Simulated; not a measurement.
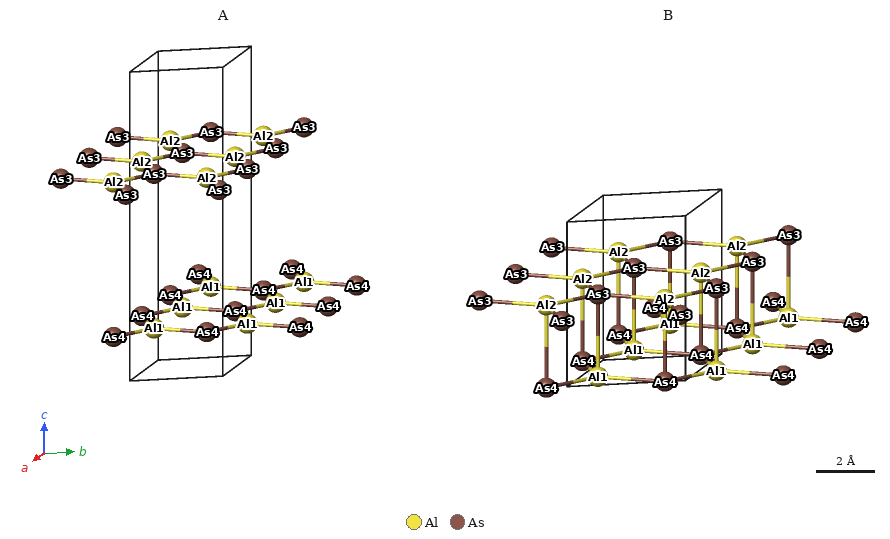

Two geometries of solid AlAs (a generated structure, set up in P6_3/mmc) (coarse preliminary run), drawn at one scale. One is the start of a relaxation, the other its converged end. Style: ball-and-stick. Shown: the cell of the calculation, repeated 3 × 2 × 1 with one cell outlined, slightly off an axis.

Theory: DFT PBE, scalar-relativistic, plane waves, PAW. Set-up: plane-wave cutoff 420 eV; k-point mesh 6 × 6 × 2; occupations gaussian; smearing width 0.1 eV; no spin polarisation; cell and atoms relaxed; force threshold 0.05 eV/Å; at most 60 steps.

**Which of the two is the end point?**

Structure B is the relaxed one. Case: B → Al, N → As on all its sites, cell and atoms relaxed. The atoms keep their places relative to the cell (all moves are under 0.005 Å). The drawn cell changes as follows: a = b 3.316 → 4.215 Å (+27.1 %), c 11.011 → 5.869 Å (−46.7 %); the volume changes by −13.9 %. Some distances before and after: Al1–As3 5.506 → 2.935 Å, As3–As3 3.316 → 4.215 Å, Al1–As4 1.914 → 2.434 Å. The space group stays P6_3/mmc (No. 194). The energy falls by 12.349 eV per cell of the calculation in 16 accepted moves (19 points after the start). All forces vanish by symmetry, so only the cell relaxes. Pressure: 66.87 GPa at the start and 0.31 GPa at the end. The line search rejected the trial step at point 14 of the run. At 2 points the geometry stayed and the basis and grid were re-selected for the new cell (energy shift of 0.172 eV per cell of the calculation at most each time). Cost: 90 s on 1 thread of Intel(R) Xeon(R) Processor @ 2.50GHz (Skylake/Cascade Lake) (shared host), peak memory 0.39 GiB.
